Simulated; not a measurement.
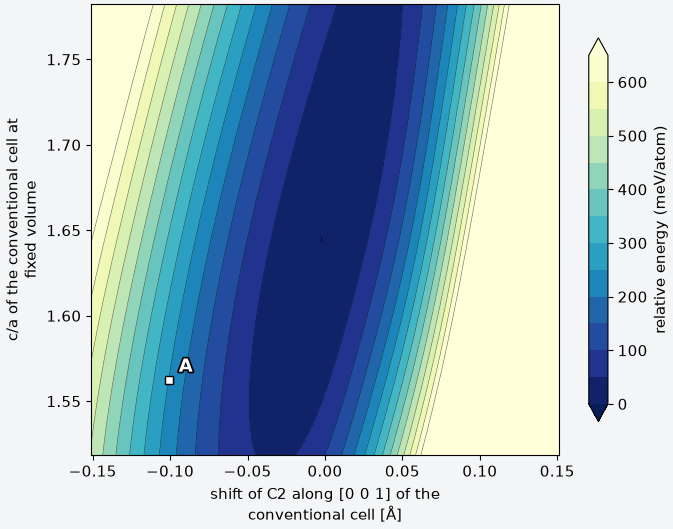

SrC₂ (I4/mmm, No. 139; 3 atoms in the cell). 
- The energy is mapped over a free internal coordinate and the cell.
- The first coordinate is: shift of C2 along [0 0 1] of the conventional cell, Cartesian (0 0 1), its symmetry partners moved as symmetry demands (measured in the relaxed cell); the second: c/a of the conventional cell at fixed volume.
- Nothing is relaxed (all other coordinates fixed).
- The grid has 7 × 7 points.
- Points are written as (first, second).
- Energies are in meV/atom, from the lowest grid point.
- All numbers below come from DFT PBE, scalar-relativistic, plane waves, PAW. Settings: cutoff 520 eV, k-mesh 10×10×10, gaussian smearing 0.05 eV, no spin polarisation.

The picture shows filled contours, one colour for all values above the top of the scale, the point A. Between grid points the surface is interpolated.

Is A at rest? If not, where is it pushed?

Answer. A, at (−0.101 Å, 1.562), is not a stationary point. The computed force is 5000 meV/atom for each Å towards larger values of the first coordinate and 840 meV/atom for each unit towards smaller values of the second coordinate.

Run time: the run behind this (3 atoms in its input) took 4.5 min of wall time on one thread of Arm Neoverse V2. Launch command: `dft run input.yaml --threads 1 --pin off --max-ram 2048MiB --backend cpu --events-out ev --progress --plain --runs-dir out`. The host was shared, and the program was a development build.
